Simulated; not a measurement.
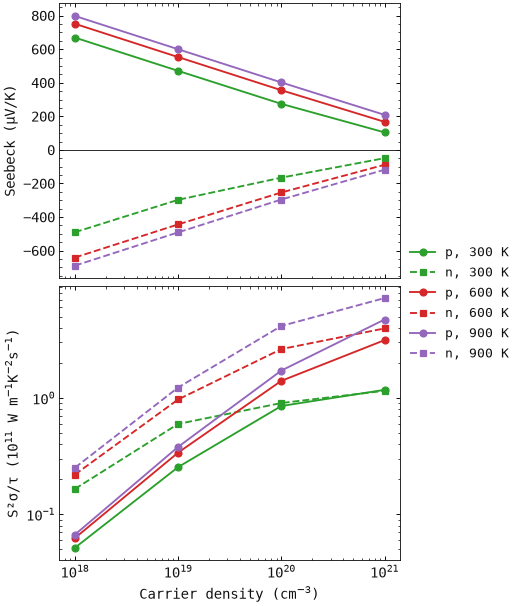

Seebeck coefficient and power factor over the relaxation time against doping (rigid bands, constant relaxation time, mean of three directions).

System: Ta$_{2}$O$_{5}$, space group P2/m (No. 10), 7 atoms in the cell; a = 3.84 Å, b = 3.86 Å, c = 6.78 Å, α = 90.00°, β = 106.42°, γ = 90.00°.

Computed with an electronic-structure code: DFT PBEsol, scalar-relativistic, plane waves, PAW, no spin polarisation, 8×8×4 k mesh, 420 eV cutoff.

**What are the Seebeck coefficients at 300 K and 10¹⁹ cm⁻³, and what do they say about the bands?**

At 300 K and 10¹⁹ cm⁻³ the Seebeck coefficient is 471 μV/K for holes and −297 μV/K for electrons; the larger size for holes shows the larger density-of-states mass of the valence band.

**Which case has the largest power factor over τ?**

The largest power factor over τ is for n type at 10²¹ cm⁻³ and 900 K, about 7.2 × 10¹¹ W m⁻¹ K⁻² s⁻¹.

The bands are interpolated from a finite k mesh, so the values are approximate.

Time and hardware: the run behind this (7 atoms in its input, 2 SCF iterations) took 17 min of wall time on 4 threads of Intel Xeon at 2.5 GHz (Skylake/Cascade Lake), with a peak memory of 1.8 GiB. The host was shared, and the program was a development build.
